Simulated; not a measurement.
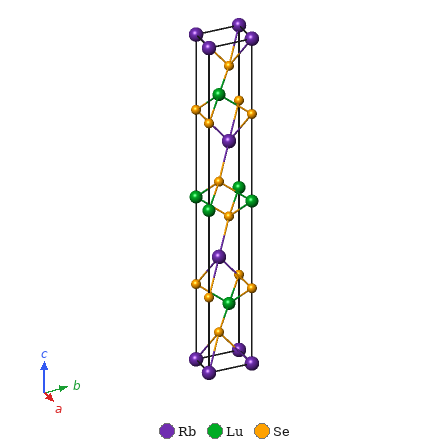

System: RbLuSe₂, space group R-3m (No. 166). The picture shows the conventional cell.

Structure:
```yaml
crystal:
  lattice:
    - [2.06470, 1.19206, 7.87133]
    - [-2.06470, 1.19206, 7.87133]
    - [0.00000, -2.38411, 7.87133]
  atoms:
    - { symbol: Rb, position: [0.00000, 0.00000, 0.00000] }
    - { symbol: Lu, position: [0.50000, 0.50000, 0.50000] }
    - { symbol: Se, position: [0.23179, 0.23179, 0.23179] }
    - { symbol: Se, position: [0.76821, 0.76821, 0.76821] }
```

Computed with an electronic-structure code: periodic Kohn-Sham DFT of a crystal at fixed atoms, scaled to the stated factor times the given cell; pressure positive in compression, energy less spherical unpolarised free atoms. Level: PBEsol.

- method: all-electron LAPW
- relativity: scalar
- k mesh: 7×7×7
- occupations: Fermi–Dirac
- smearing width: 0.03 eV
- basis error target: 1 (meV/atom)
- nucleus: Gaussian

V(given) is 29.06 Å³/atom.

Predict the energy less free atoms and pressure against V/V(given). The V/V(given) takes the values 0.96, 0.99, 1.00, 1.02, 1.06.

A third-order Birch–Murnaghan fit gives V0 = 28.39 Å³/atom, B0 = 50.3 GPa and B′ = 4.7. The energy less free atoms is −5.0866 eV/atom at V/V(given) 0.96 and −5.0604 eV/atom at 1.06; the lowest computed point is at V/V(given) 0.99 (−5.0872 eV/atom). The pressure falls from 0.896 GPa at V/V(given) 0.96 to −3.408 GPa at 1.06, and changes sign near 0.98.

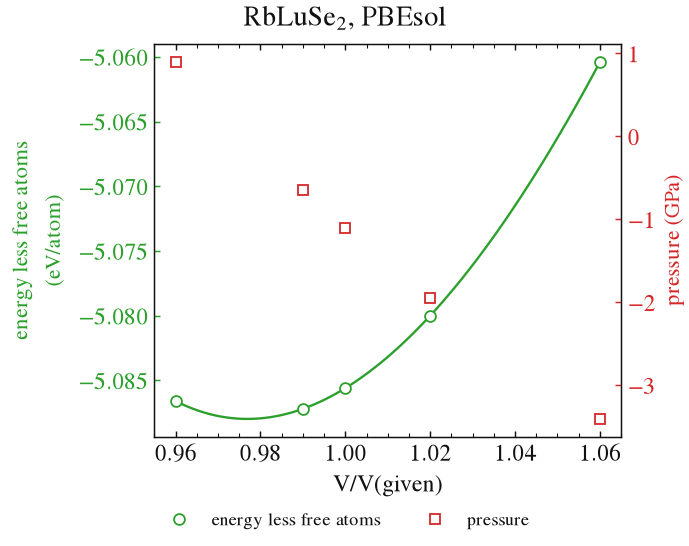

Keep in mind: no spin-orbit coupling on heavy atoms; the atomic fractions, and in a volume scan the shape, are frozen while scaling, which makes layered, chain and framework solids too stiff.

Run times: 5 timed runs behind this (inputs of 4 atoms) needed 74 s to 2.5 min of wall time each (median 78 s), on one thread of AMD EPYC 7R43 (Zen 3) or Arm Neoverse V1. Launch command: `dft run input.yaml --threads 1 --pin off --max-ram 4096MiB --backend cpu --events-out ev --progress --plain --runs-dir out`. The hosts were shared, so the times are rough. The program was a development build.
